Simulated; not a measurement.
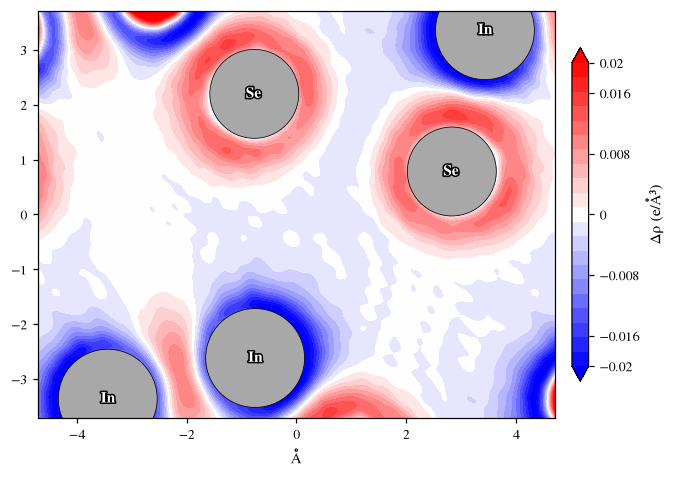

InSe. Difference of the valence pseudo-densities of two functionals at the same geometry, on the (101̄) plane of the calculation cell: one of LDA and r2SCAN less the other.

Both computed with an electronic-structure code (plane waves, PAW), on the same k-point mesh. Grey discs cover the atomic cores.

Q: Which was subtracted from which, and what does the map show?

A: It is r2SCAN less LDA. Against LDA, r2SCAN gives less density around In (−0.015 e/Å³ on average at 1.1 Å from the nucleus), more density around Se (+0.011 e/Å³ on average at 1.0 Å from the nucleus) and a change of +0.005 e/Å³ at the midpoint of In–Se and +0.010 e/Å³ at the midpoint of In–In.

Cost: of two timed runs behind this (inputs of 4 atoms), the shorter needed 9.3 s of wall time and the longer 19 s, on 4 threads of Arm Neoverse V1 or Arm Neoverse V2. The hosts were shared, and the program was a development build.
